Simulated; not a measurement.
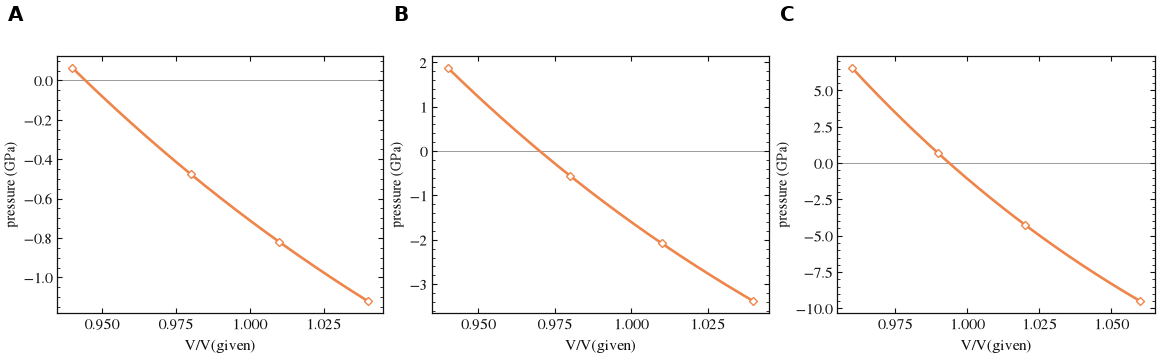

Each panel shows the pressure against V/V(given) for one of these solids: InRh, Pm-3m (No. 221), 16.3 Å³/atom; Li, Im-3m (No. 229), 21.4 Å³/atom; Mg₂Si, Fm-3m (No. 225), 21.7 Å³/atom.

Method: periodic Kohn-Sham DFT of a crystal at fixed atoms, scaled to the stated factor times the given cell; pressure positive in compression, energy less spherical unpolarised free atoms. Level: PBEsol.

Q: Which panel belongs to which solid?

A: A is Li (pressure from −1.121 GPa to 0.064 GPa); B is Mg₂Si (pressure from −3.384 GPa to 1.878 GPa); C is InRh (pressure from −9.5 GPa to 6.6 GPa).

For Mg₂Si, limits of the calculation: PAW files made with PBE; small gap, it may come from the mesh.

Cost: 12 timed runs behind this took 1.1 to 14 s of wall time each (median 3 s), on one thread of Arm Neoverse V1 or Arm Neoverse V2. The hosts were shared with other jobs. The program was a development build.
